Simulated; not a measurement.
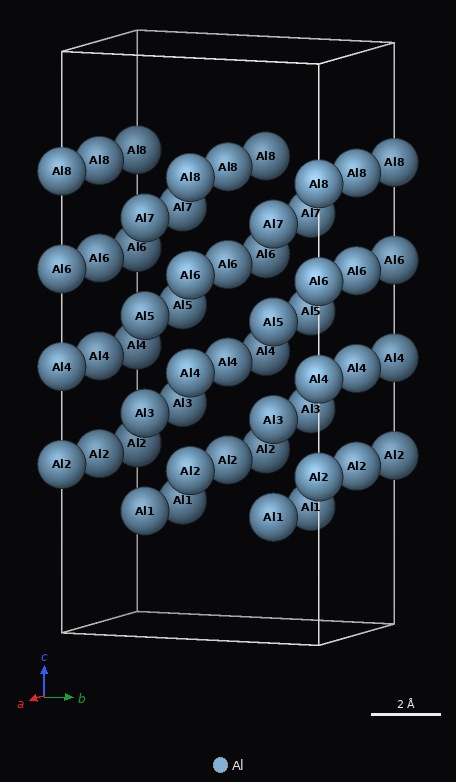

**Figure 1.** The structure as given in the input (spheres-only view of the 2 × 2 repeat of the cell, with the vacuum cut short, seen slightly off an axis; atoms are numbered from 1 in the order of the input). An atom can appear more than once, as a periodic image.

# Al: one change and its effect

System: Al (slab, 8 atoms in the cell).
Method of the first run: DFT PBE, scalar-relativistic, plane waves, PAW, no spin polarisation.

The structure derives from an entry of the Crystallography Open Database. Text and figures count atoms from 1; the logs count them from 0 in places.

### The input, the first run
```yaml
crystal:
  lattice:
    - [2.857151384, 0.0, 0.0]
    - [0.0, 4.040622237, 0.0]
    - [0.0, 0.0, 25.0000298441]
  atoms:
    - { symbol: Al, position: [0.5, 0.5, 0.2999996419] }
    - { symbol: Al, position: [0.0, 0.0, 0.3571426013] }
    - { symbol: Al, position: [0.5, 0.5, 0.4142855608] }
    - { symbol: Al, position: [0.0, 0.0, 0.4714285203] }
    - { symbol: Al, position: [0.5, 0.5, 0.5285714797] }
    - { symbol: Al, position: [0.0, 0.0, 0.5857144392] }
    - { symbol: Al, position: [0.5, 0.5, 0.6428573987] }
    - { symbol: Al, position: [0.0, 0.0, 0.7000003581] }
basis:
  ecutwfc: 200
kpoints:
  mp_grid: { grid: [12, 9, 1] }
hamiltonian:
  xc: pbe
scf:
  occupations: { method: gaussian, width: 0.1 }
output:
  forces: true
  stress: true
  eigenvalues: true
efield:
  axis: 3
  dipole_correction: true
  ramp_width: 0.04
```

Command:
```bash
dft run input.yaml --threads 1 --pin off --max-ram 2560MiB --backend cpu --events-out ev --progress --plain --runs-dir out
```

Hardware: 1 thread of Intel Xeon @ 2.50GHz (Skylake/Cascade Lake), 192 GiB of memory available, shared host.

### Output, shortened to warnings, some set-up lines, iterations and results (the first run)
```
Warning: basis.ecutwfc = 200 eV is below the records' recommended 420 eV, and the density's cutoff is lower with it unless basis.ecutrho_ratio is high enough to keep the records' density cutoff: compare with a run at a higher cutoff
Basis set: ecut = 200 eV, 1863 PW (Γ), exchange–correlation on 30×40×240 points (8 copies of the dense FFT grid, shifted against one another)
Symmetry: 4 space group operations
k-points: 35 of 108
Initial density: superposition of atomic densities (neutral atoms: chi_scale 0, normalization atom), corrected by the library's trained network
[...]
SCF iter   1: F=—  HF=-4296.548747 eV  |F-HF|=—  |Δ(HF+E_count)|=         —  Δρ=2.46e-3  dr2=1.68e-2  ethr=1.77e-3  p=0.000 e·Å  D=4.58e-14 V/Å  ΔV_dip=-0.00 eV  …
SCF iter   2: F=—  HF=-4296.560729 eV  |F-HF|=—  |Δ(HF+E_count)|=   1.20e-2  Δρ=2.87e-4  dr2=4.71e-4  ethr=7.02e-5  p=0.000 e·Å  D=8.55e-6 V/Å  ΔV_dip=-0.00 eV  …
SCF iter   3: F=—  HF=-4296.560821 eV  |F-HF|=—  |Δ(HF+E_count)|=   9.23e-5  Δρ=8.23e-5  dr2=5.03e-5  ethr=1.96e-6  p=0.000 e·Å  D=1.90e-5 V/Å  ΔV_dip=-0.00 eV  …
SCF iter   4: F=—  HF=-4296.560420 eV  |F-HF|=—  |Δ(HF+E_count)|=   4.01e-4  Δρ=2.98e-5  dr2=6.97e-6  ethr=2.09e-7  p=0.000 e·Å  D=3.57e-6 V/Å  ΔV_dip=-0.00 eV  …
SCF iter   5: F=—  HF=-4296.560421 eV  |F-HF|=—  |Δ(HF+E_count)|=   1.03e-6  Δρ=1.05e-5  dr2=2.87e-7  ethr=2.90e-8  p=0.000 e·Å  D=2.20e-6 V/Å  ΔV_dip=-0.00 eV  …
SCF iter   6: F=-4296.560422 eV  HF=-4296.560422 eV  |F-HF|=1.81e-8  |Δ(HF+E_count)|=   2.50e-7  Δρ=2.09e-6  dr2=5.35e-8  ethr=4.17e-10  p=-0.000 e·Å  D=-1.05e-6 V/Å  …
SCF 1 converged in 6 iterations: F = -4296.560422 eV  dr2 = 5.35e-8
SCF converged after 6 iterations
Free energy (F): -4296.560422 eV
Harris-Foulkes:  -4296.560422 eV  (|F-HF|=1.81e-8)
Internal energy: -4296.544397 eV  (E = F + TS)
E sigma→0 (E₀):  -4296.552409 eV
Entropy (-TS):   -0.016024 eV (-2.003 meV/atom)
Fermi energy:    1.499295 eV
Dipole field:    D = 0.000036 V/Å  (p = 0.000057 e·Å, saw-weighted, corrected)
Work function:   Φ+ = 4.1016 eV   Φ− = 4.1025 eV
Levels:          The Fermi level and band energies are counted from a zero that moves with the ramp; work functions are not
--- Per-component energies (eV) ---
  E_band       = -63.795929
  E_kinetic    = 172.707644
  E_local      = -5394.394982  (includes V_loc(G=0)·N_el)
  E_nonlocal   = 87.126004
  E_hartree    = 2663.231596
  E_xc         = -313.466568
  E_vxc        = -225.758257  (∫ρ·V_xc dr)
  E_paw        = -3739.415118  (= ΣΔE_a)
  E_vpaw       = -29.956559  (= ΣTr[D̂ρ^β])
  E_aug_tail   = -0.000234  (compensation charges beyond the density's cutoff)
  E_efield     = 0.000000  (sawtooth field / dipole correction)
  E_vefield    = 0.000000  (∫n·V_field dr)
  E_ewald      = 2227.667261
  E_smearing   = -0.016024  (= −TS)
  E_closure    = -0.000000  (closes the sum)
  Σ components = -4296.560422   (vs F -4296.560422, Δ=0.00e0)
--- Forces (eV/Å), atoms counted from 1 ---
  atom   1  Al     0.00000000     0.00000000     0.15590107
  atom   2  Al     0.00000000     0.00000000    -0.22336398
  atom   3  Al     0.00000000     0.00000000    -0.03584198
  atom   4  Al     0.00000000     0.00000000    -0.08622244
  atom   5  Al     0.00000000     0.00000000     0.08621179
  atom   6  Al     0.00000000     0.00000000     0.03585975
  atom   7  Al     0.00000000     0.00000000     0.22335810
  atom   8  Al     0.00000000     0.00000000    -0.15590999
  max |Σ_I F_I| component: 7.70e-6 eV/Å
--- Stress (GPa, compression-positive) ---
       -1.104891       0.000000       0.000000
        0.000000      -0.679739       0.000000
        0.000000       0.000000       0.188139
  P = ⅓ Tr σ = -0.5322 GPa (-5.322 kbar)
```

The second run used a changed input.

### The two runs side by side

| quantity | the first run | the second run |
| --- | --- | --- |
| outcome | converged | converged |
| free energy per atom (eV) | −537.0701 | −537.3205 |
| energy per atom, smearing taken to zero (eV) | −537.0691 | −537.3195 |
| gap on the mesh (eV) | 0.00 | 0.00 |
| work function (eV) | 4.10 | 4.13 |
| largest force (eV/Å) | 0.223 | 0.246 |
| SCF iterations | 6 | 6 |
| irreducible k-points | 35 | 35 |
| plane waves at Γ | 1863 | 4525 |
| wall time (shared host) | 7 s | 15 s |

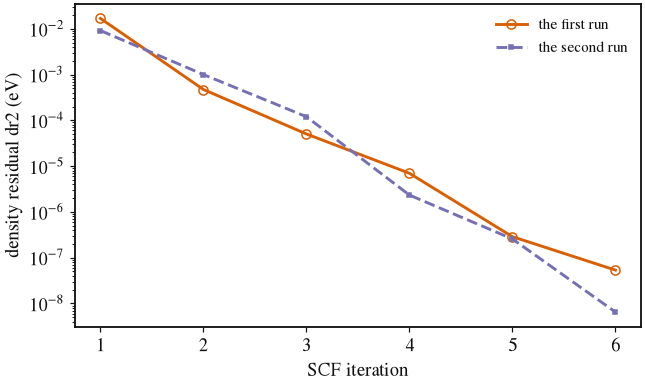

**Figure 2.** Convergence of the two runs: density residual dr2 against the SCF iteration. The first run takes 6 iterations in all, and the second run takes 6.

What was changed in the input?

The change (lines with − go, lines with + come):
```diff
-  ecutwfc: 200
+  ecutwfc: 360
```

The free energy of the second run is 250.5 meV per atom lower, which measures how much it depends on this numerical setting. The largest force goes from 0.223 to 0.246 eV/Å. The work function goes from 4.10 to 4.13 eV. More plane waves can only lower the energy of a fixed Hamiltonian, so the higher cutoff gives the lower value. The number of SCF iterations is the same. The plane waves at Γ go from 1863 to 4525. On the same kind of shared host the second run took about 2.1 times as long.

### Output, shortened to warnings, some set-up lines, iterations and results (the second run)
```
Warning: basis.ecutwfc = 360 eV is below the records' recommended 420 eV, and the density's cutoff is lower with it unless basis.ecutrho_ratio is high enough to keep the records' density cutoff: compare with a run at a higher cutoff
Basis set: ecut = 360 eV, 4525 PW (Γ), exchange–correlation on 36×54×320 points (8 copies of the dense FFT grid, shifted against one another)
Symmetry: 4 space group operations
k-points: 35 of 108
Initial density: superposition of atomic densities (neutral atoms: chi_scale 0, normalization atom), corrected by the library's trained network
[...]
SCF iter   1: F=—  HF=-4298.564502 eV  |F-HF|=—  |Δ(HF+E_count)|=         —  Δρ=1.15e-3  dr2=9.13e-3  ethr=1.77e-3  p=0.000 e·Å  D=3.19e-14 V/Å  ΔV_dip=-0.00 eV  …
SCF iter   2: F=—  HF=-4298.564543 eV  |F-HF|=—  |Δ(HF+E_count)|=   4.07e-5  Δρ=3.29e-4  dr2=9.98e-4  ethr=3.80e-5  p=-0.000 e·Å  D=-2.06e-5 V/Å  ΔV_dip=0.00 eV  …
SCF iter   3: F=—  HF=-4298.564509 eV  |F-HF|=—  |Δ(HF+E_count)|=   3.34e-5  Δρ=1.08e-4  dr2=1.20e-4  ethr=4.16e-6  p=0.000 e·Å  D=1.73e-5 V/Å  ΔV_dip=-0.00 eV  …
SCF iter   4: F=—  HF=-4298.564508 eV  |F-HF|=—  |Δ(HF+E_count)|=   1.62e-6  Δρ=2.50e-5  dr2=2.33e-6  ethr=5.00e-7  p=-0.000 e·Å  D=-6.06e-6 V/Å  ΔV_dip=0.00 eV  …
SCF iter   5: F=—  HF=-4298.564224 eV  |F-HF|=—  |Δ(HF+E_count)|=   2.83e-4  Δρ=6.55e-6  dr2=2.56e-7  ethr=9.69e-9  p=0.000 e·Å  D=5.71e-6 V/Å  ΔV_dip=-0.00 eV  …
SCF iter   6: F=-4298.564225 eV  HF=-4298.564225 eV  |F-HF|=1.56e-10  |Δ(HF+E_count)|=   1.58e-7  Δρ=1.06e-6  dr2=6.49e-9  ethr=4.17e-10  p=-0.000 e·Å  D=-6.59e-7 V/Å  …
SCF 1 converged in 6 iterations: F = -4298.564225 eV  dr2 = 6.49e-9
SCF converged after 6 iterations
Free energy (F): -4298.564225 eV
Harris-Foulkes:  -4298.564225 eV  (|F-HF|=1.56e-10)
Internal energy: -4298.547497 eV  (E = F + TS)
E sigma→0 (E₀):  -4298.555861 eV
Entropy (-TS):   -0.016727 eV (-2.091 meV/atom)
Fermi energy:    1.423777 eV
Dipole field:    D = 0.000034 V/Å  (p = 0.000055 e·Å, saw-weighted, corrected)
Work function:   Φ+ = 4.1343 eV   Φ− = 4.1352 eV
Levels:          The Fermi level and band energies are counted from a zero that moves with the ramp; work functions are not
--- Per-component energies (eV) ---
  E_band       = -64.930875
  E_kinetic    = 174.795740
  E_local      = -5396.864611  (includes V_loc(G=0)·N_el)
  E_nonlocal   = 83.639770
  E_hartree    = 2664.265780
  E_xc         = -313.626264
  E_vxc        = -225.940620  (∫ρ·V_xc dr)
  E_paw        = -3738.425135  (= ΣΔE_a)
  E_vpaw       = -29.090530  (= ΣTr[D̂ρ^β])
  E_aug_tail   = -0.000039  (compensation charges beyond the density's cutoff)
  E_efield     = 0.000000  (sawtooth field / dipole correction)
  E_vefield    = 0.000000  (∫n·V_field dr)
  E_ewald      = 2227.667261
  E_smearing   = -0.016727  (= −TS)
  E_closure    = 0.000000  (closes the sum)
  Σ components = -4298.564225   (vs F -4298.564225, Δ=0.00e0)
--- Forces (eV/Å), atoms counted from 1 ---
  atom   1  Al     0.00000000     0.00000000     0.21918893
  atom   2  Al     0.00000000     0.00000000    -0.24580623
  atom   3  Al     0.00000000     0.00000000    -0.06106491
  atom   4  Al     0.00000000     0.00000000    -0.09487855
  atom   5  Al     0.00000000     0.00000000     0.09486912
  atom   6  Al     0.00000000     0.00000000     0.06107418
  atom   7  Al     0.00000000     0.00000000     0.24580636
  atom   8  Al     0.00000000     0.00000000    -0.21919857
  max |Σ_I F_I| component: 9.67e-6 eV/Å
--- Stress (GPa, compression-positive) ---
       -1.371672       0.000000       0.000000
        0.000000      -0.913161       0.000000
        0.000000       0.000000      -0.022918
  P = ⅓ Tr σ = -0.7693 GPa (-7.693 kbar)
```

For both runs: Warnings: the cutoff is below the recommended one.
